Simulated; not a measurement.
Single-point calculation, with input and output: SnO2 (part 2 of 2)

Continued. System: SnO2 (slab, 24 atoms in the cell). Method: DFT r2SCAN, scalar-relativistic, plane waves, PAW, no spin polarisation; cutoff 500 eV, 8×4×1 k-mesh, Gaussian smearing of 0.05 eV. The structure derives from an entry of the Crystallography Open Database. It belongs to a series of runs on one base structure; here: functional: r2scan.

Geometry of the input (Å; fractional positions):
```
3.2121  0.0000  0.0000
0.0000  6.7443  0.0000
0.0000  0.0000  27.7296
O  0.0000  0.0000  0.2705
Sn 0.0000  0.5000  0.3176
Sn 0.5000  0.0000  0.3176
O  0.5000  0.3063  0.3176
O  0.5000  0.6937  0.3176
O  0.0000  0.0000  0.3647
O  0.0000  0.5000  0.3921
Sn 0.0000  0.0000  0.4392
Sn 0.5000  0.5000  0.4392
O  0.5000  0.8063  0.4392
O  0.5000  0.1937  0.4392
O  0.0000  0.5000  0.4863
O  0.0000  0.0000  0.5137
Sn 0.0000  0.5000  0.5608
Sn 0.5000  0.0000  0.5608
O  0.5000  0.3063  0.5608
O  0.5000  0.6937  0.5608
O  0.0000  0.0000  0.6079
O  0.0000  0.5000  0.6353
Sn 0.0000  0.0000  0.6824
Sn 0.5000  0.5000  0.6824
O  0.5000  0.8063  0.6824
O  0.5000  0.1937  0.6824
O  0.0000  0.5000  0.7295
```

Output, continued:
```
  k-point 0: bands = ["-22.1102", "-22.1100", "-21.4454", "-21.3555", "-21.3032", "-21.3032", "-21.2917", "-21.2840", "-21.2839", "-21.2567", "-21.2174", "-21.2174", "-21.0781", "-20.8111", "-20.4944", "-20.4801", "-20.4278", "-20.4270", "-20.3951", "-20.3786", "-20.2913", "-20.2893", "-20.2795", "-20.2674", "-20.2591", "-20.2513", "-20.1744", "-20.1731", "-20.0973", "-20.0959", "-20.0361", "-20.0359", "-19.6556", "-19.6453", "-19.4788", "-19.4788", "-19.4760", "-19.4759", "-19.3819", "-19.3819", "-19.3444", "-19.1549", "-18.7276", "-18.4818", "-18.4817", "-17.9640", "-17.8298", "-17.7746", "-17.7251", "-17.6844", "-17.6122", "-17.2525", "-16.4175", "-15.9568", "-15.3767", "-15.3752", "-7.6545", "-7.1502", "-6.3843", "-5.6436", "-5.1031", "-4.7415", "-4.1315", "-3.8772", "-3.8714", "-3.7727", "-3.7509", "-3.6798", "-3.6776", "-3.6258", "-3.3362", "-3.1955", "-2.9593", "-2.8210", "-2.6052", "-2.5272", "-2.3549", "-2.2248", "-2.0424", "-1.7818", "-1.7075", "-1.7075", "-1.6887", "-1.6236", "-1.6140", "-1.5215", "-1.3512", "-1.3289", "-1.2555", "-1.0982", "-1.0831", "-1.0145", "-0.9755", "-0.6951", "-0.6376", "-0.5804", "-0.3823", "0.0040", "0.0519", "0.2716", "0.7201", "0.7204", "0.9842", "0.9929", "1.7056", "1.8967", "3.1423", "4.5671", "5.6742", "5.8168", "6.2452", "6.5634", "7.0314", "7.0976", "7.1314", "7.3135", "7.5110", "7.7362", "7.7726", "8.2160", "8.3107", "8.3981", "8.5770", "9.0517", "9.7153", "10.5004", "10.8042", "10.8233"]
  k-point 1: bands = ["-22.0877", "-22.0875", "-21.3996", "-21.3413", "-21.3027", "-21.3027", "-21.2839", "-21.2839", "-21.2804", "-21.2174", "-21.2174", "-21.2030", "-21.0995", "-20.8529", "-20.5046", "-20.4992", "-20.4277", "-20.4271", "-20.4256", "-20.4228", "-20.2813", "-20.2808", "-20.2796", "-20.2701", "-20.2651", "-20.2591", "-20.1846", "-20.1834", "-20.0986", "-20.0975", "-20.0361", "-20.0359", "-19.6298", "-19.6258", "-19.4788", "-19.4788", "-19.4766", "-19.4765", "-19.3827", "-19.3827", "-19.3110", "-19.1725", "-18.8057", "-18.6313", "-18.5463", "-18.3524", "-18.0008", "-17.9716", "-17.5810", "-17.3708", "-17.1168", "-16.9901", "-16.4759", "-16.0478", "-15.3494", "-15.3485", "-7.4734", "-7.0429", "-6.3608", "-5.8408", "-5.5692", "-5.3314", "-4.6718", "-4.3084", "-3.6596", "-3.6370", "-3.6014", "-3.5945", "-3.2431", "-3.2371", "-3.1610", "-2.9753", "-2.8585", "-2.7600", "-2.6306", "-2.3982", "-2.3844", "-2.3476", "-2.0481", "-1.9740", "-1.9125", "-1.8417", "-1.6615", "-1.5518", "-1.4821", "-1.4325", "-1.4205", "-1.3076", "-1.2204", "-1.1053", "-1.0997", "-1.0892", "-0.9663", "-0.9336", "-0.5706", "-0.5483", "-0.4385", "-0.1373", "0.3211", "0.3779", "0.7285", "0.7287", "0.8819", "0.8950", "2.0629", "2.1461", "3.5009", "4.7676", "5.3431", "5.6531", "6.0769", "6.3341", "7.0259", "7.0969", "7.1836", "7.3419", "7.6377", "7.7208", "7.9115", "8.1289", "8.3987", "8.4313", "8.6954", "9.1605", "9.8105", "10.0118", "10.2256", "10.6225"]
  k-point 2: bands = ["-22.0642", "-22.0642", "-21.3442", "-21.3442", "-21.3023", "-21.3023", "-21.2839", "-21.2839", "-21.2174", "-21.2174", "-21.2147", "-21.2146", "-20.9988", "-20.9988", "-20.5265", "-20.5264", "-20.4572", "-20.4572", "-20.4274", "-20.4274", "-20.2810", "-20.2810", "-20.2678", "-20.2678", "-20.2609", "-20.2609", "-20.1970", "-20.1970", "-20.0996", "-20.0996", "-20.0360", "-20.0360", "-19.6010", "-19.6009", "-19.4788", "-19.4788", "-19.4774", "-19.4774", "-19.3835", "-19.3835", "-19.2155", "-19.2155", "-18.8796", "-18.8796", "-18.5650", "-18.5650", "-18.0029", "-18.0029", "-17.4122", "-17.4122", "-16.7336", "-16.7336", "-16.3659", "-16.3659", "-15.3208", "-15.3207", "-6.9947", "-6.9947", "-6.4495", "-6.4495", "-5.6667", "-5.6667", "-4.7976", "-4.7975", "-3.5831", "-3.5831", "-3.5206", "-3.5206", "-3.0351", "-3.0351", "-2.9488", "-2.9488", "-2.6476", "-2.6476", "-2.4946", "-2.4946", "-2.2163", "-2.2163", "-2.1891", "-2.1891", "-1.9477", "-1.9477", "-1.7598", "-1.7598", "-1.5313", "-1.5313", "-1.3345", "-1.3344", "-1.1891", "-1.1891", "-1.1001", "-1.1001", "-0.9133", "-0.9133", "-0.4943", "-0.4943", "-0.3443", "-0.3443", "0.4846", "0.4847", "0.7369", "0.7370", "0.7798", "0.7799", "2.4008", "2.4008", "4.4115", "4.4115", "5.2517", "5.2517", "5.9572", "5.9573", "7.1608", "7.1608", "7.2321", "7.2321", "7.8772", "7.8772", "7.9430", "7.9430", "8.4847", "8.4847", "9.1481", "9.1482", "9.5141", "9.5142", "10.1621", "10.1621"]
  k-point 14: bands = ["-22.2196", "-22.2196", "-21.6875", "-21.6875", "-21.4063", "-21.4063", "-21.3065", "-21.3064", "-21.2670", "-21.2670", "-21.2515", "-21.2515", "-21.0785", "-21.0785", "-20.6866", "-20.6866", "-20.3967", "-20.3967", "-20.2976", "-20.2976", "-20.2444", "-20.2443", "-20.2048", "-20.2048", "-20.1609", "-20.1609", "-20.1261", "-20.1261", "-20.0813", "-20.0813", "-20.0430", "-20.0430", "-19.9441", "-19.9441", "-19.4773", "-19.4773", "-19.4583", "-19.4583", "-19.2602", "-19.2602", "-18.8433", "-18.8433", "-18.1340", "-18.1340", "-18.0858", "-18.0858", "-17.0631", "-17.0630", "-16.5229", "-16.5229", "-16.2289", "-16.2289", "-15.9539", "-15.9539", "-14.4038", "-14.4037", "-7.4452", "-7.4452", "-6.7717", "-6.7717", "-6.6564", "-6.6564", "-6.0776", "-6.0776", "-5.5355", "-5.5354", "-5.0033", "-5.0033", "-4.9452", "-4.9452", "-4.6889", "-4.6889", "-4.2437", "-4.2437", "-3.7266", "-3.7266", "-3.1648", "-3.1647", "-2.7940", "-2.7940", "-1.8850", "-1.8850", "-1.6939", "-1.6939", "-1.4208", "-1.4208", "-1.1312", "-1.1312", "-1.1161", "-1.1161", "-0.9777", "-0.9777", "-0.8741", "-0.8741", "-0.8509", "-0.8509", "-0.6222", "-0.6222", "-0.4760", "-0.4760", "0.8948", "0.8948", "1.0456", "1.0457", "3.5831", "3.5831", "6.8352", "6.8352", "7.0306", "7.0306", "7.8999", "7.8999", "8.0127", "8.0127", "8.1766", "8.1766", "8.9954", "8.9954", "9.9130", "9.9130", "10.5962", "10.5962", "11.1611", "11.1611", "11.5442", "11.5442", "11.9624", "11.9624"]
```

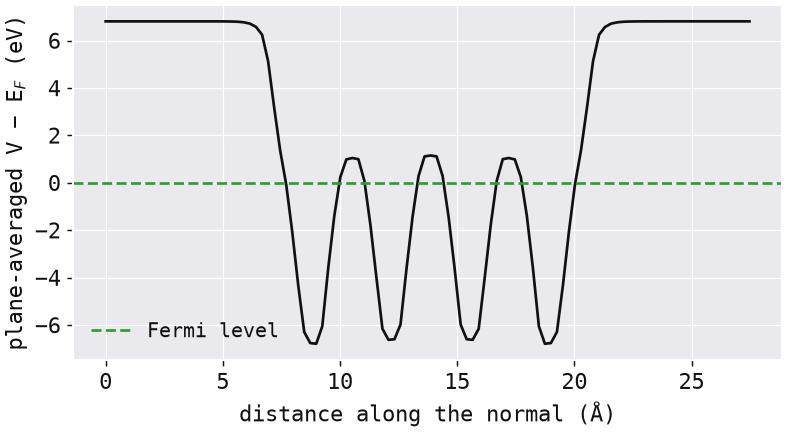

**Figure 1.** Plane average of the electrostatic potential energy of an electron across the cell, from the Fermi level. The vacuum level lies 6.81 eV above the Fermi level.

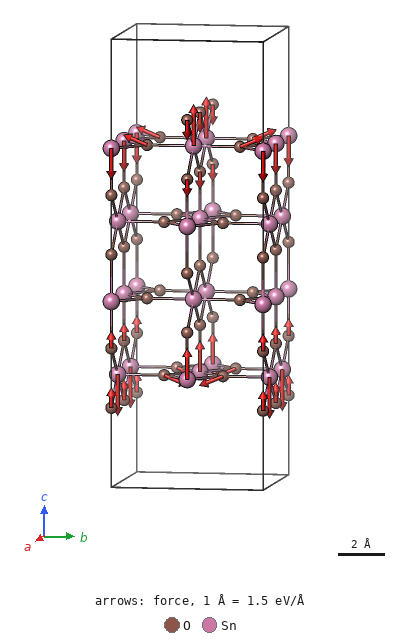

**Figure 2.** Forces on the atoms as red arrows (ball-and-stick view of the 2 × 1 repeat of the cell, with the vacuum cut short, seen slightly off an axis); the smallest are left out. The largest act on Sn3, Sn21 (2.77 eV/Å); Sn2, Sn20 (2.10 eV/Å); O4, O5, O22, O23 (1.75 eV/Å); O1, O24 (1.38 eV/Å), among others. Atoms are counted from 1 in the order of the input and aren't labelled in the picture. The geometry is not a stationary point of this energy.

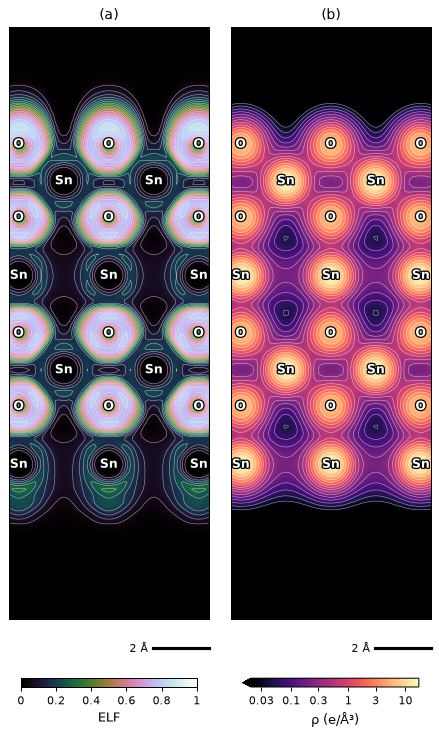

**Figure 3.** (a) electron localisation function; (b) valence electron density on the (010) plane of the calculation cell, a cut from vacuum to vacuum. Sn–O (2.07 Å): ρ is about 0.64 e/Å³ halfway; the ELF is about 0.25 at the midpoint. The density dies away to nearly zero in the vacuum. The fields are those of the smooth PAW valence density.

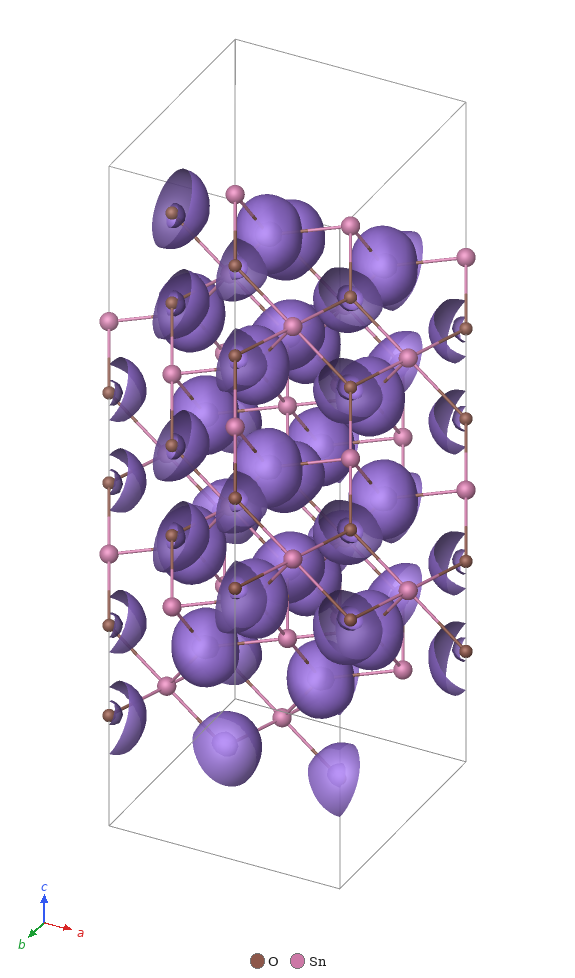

**Figure 4.** Isosurface of the electron localisation function at 0.65 (purple), seen at an oblique angle. Only the valence region is drawn (cores and ρ < 0.01 e/Å³ removed). Sticks mark near contacts. Along the contacts the grid gives the following. Sn–O (2.07 Å): the ELF is about 0.25 at the midpoint.

Key numbers:

| quantity | value |
| --- | --- |
| outcome | converged |
| electrons treated | 208 |
| free energy | −57404.9949 eV |
| vacuum level above the Fermi level, top face | 6.81 eV |
| vacuum level above the Fermi level, bottom face | 6.81 eV |
| Fermi energy | 1.403 eV |
| gap on the k-point mesh | 0.61 eV |
| vacuum level above the Fermi level (upper face) | 6.81 eV |
| largest force (length of the vector) | 2.774 eV/Å |
| wall time | 1.7 min (CPU time 3.4 min) |
| peak memory | 2.6 GiB |

Remarks:

Warnings of the run: the exchange-correlation potential is rough where the density is thin.

Hardware: 2 threads of Intel Xeon 6975P-C (Granite Rapids). The host was shared, and the program was a development build.
